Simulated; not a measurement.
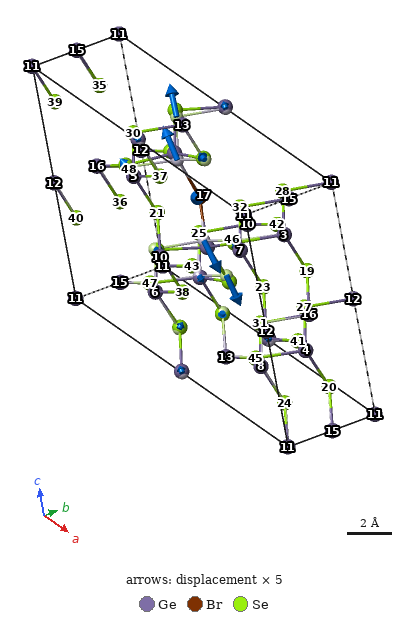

This is a relaxation of a defect cell of composition Ge$_{16}$Se$_{31}$Br. The starting structure is drawn faded, the final one solid; blue arrows show the displacements, 5 times their true length.

A ball-and-stick model of the cell of the calculation (origin shifted), seen slightly off an axis.

Case: Br on a Se site (d), charge +0, atoms relaxed at the host's cell.

These are results of DFT PBE, scalar-relativistic, plane waves, PAW, not measurements. Settings: plane-wave cutoff 420 eV; k-point mesh 2 × 2 × 2; occupations gaussian; smearing width 0.01 eV; collinear spin; atoms relaxed in a fixed cell; force threshold 0.025 eV/Å; at most 45 steps.

Describe the change and its energy.

Answer. The energy falls by 0.546 eV per cell of the calculation in 5 accepted moves (6 points after the start). Largest force component: 1.4 eV/Å at the start, 0.011 eV/Å at the end. 1 step only repeated the SCF at the same geometry. The largest moves, 0.34 Å, are those of Ge atoms. By element the largest moves are Ge 0.34 Å, Se 0.33 Å, Br 0.22 Å. The cell stays as it was. Some distances before and after: Br–Ge 2.402 → 2.557 Å, Ge–Se 2.402 → 2.430 Å, Ge–Se 2.402 → 2.379 Å, Ge–Se 2.402 → 2.406 Å. Among the angles between lasting bonds that change: Ge–Br–Ge 107.5° → 125.7°, Br–Ge–Se 104.8° → 92.5°, Br–Ge–Se 119.3° → 111.1°.

The PBE relaxation behind this (48 atoms in its input) took 9.3 min of wall time on 4 threads of AMD EPYC 9R45 (Zen 5), with a peak memory of 8 GiB. The command was `dft run input.yaml --threads 4 --pin off --max-ram 10240MiB --backend cpu --events-out ev --progress --plain --runs-dir out`. The machine was shared with other jobs. The program was a development build.
